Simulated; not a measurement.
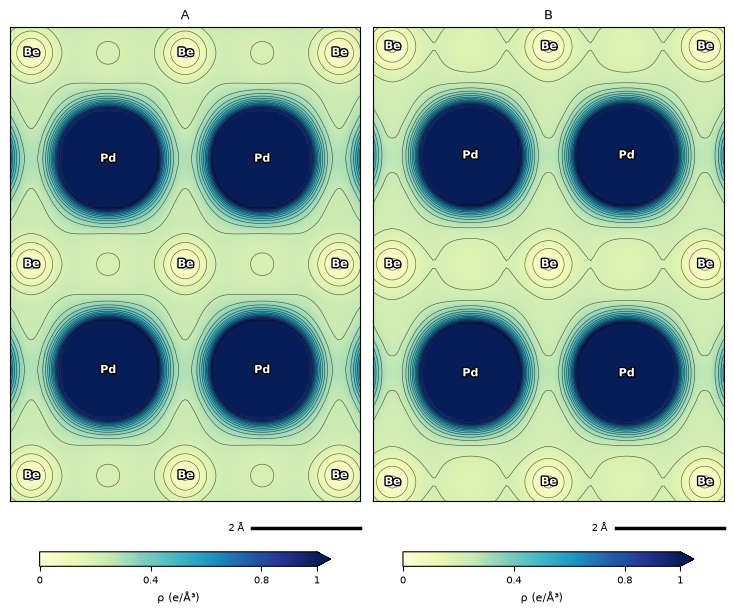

BePd. The valence electron density of two cells that differ in size and shape, on the (11̄0) plane of each (indices in the axes of the calculation cell), at one length scale and on one colour scale; one has 11.0 and the other 11.8 Å³ an atom.

Space group P4/mmm.

The calculation used DFT r2SCAN, scalar-relativistic, plane waves, PAW.

In a PAW calculation such maps are meaningful between the atoms, not at the nuclei.

The larger cell:

```xyz
2
Lattice="2.8552 0.0000 0.0000 0.0000 2.8552 0.0000 0.0000 0.0000 2.8974" Properties=species:S:1:pos:R:3 pbc="T T T"
Be    0.0000    0.0000    0.0000
Pd    1.4276    1.4276    1.4487
```

The smaller cell: a = 2.771 Å, b = 2.771 Å, c = 2.855 Å, α = 90.00°, β = 90.00°, γ = 90.00°.

Question: Which panel shows the smaller cell, and what does the compression change?

Answer: Panel A is the smaller cell, by 7 % in volume. From the larger cell to the smaller, Be–Pd goes from 2.48 to 2.42 Å, and the density at its midpoint from 0.33 to 0.37 e/Å³; the pressure goes from −10 to 2.9 GPa.

Two timed runs behind this (r2SCAN single point; inputs of 2 atoms) needed 18 s of wall time each, on one thread of Arm Neoverse V2. Launch command: `dft run input.yaml --threads 1 --pin off --max-ram 2560MiB --backend cpu --events-out ev --progress --plain --runs-dir out`. The hosts were shared, and the program was a development build.
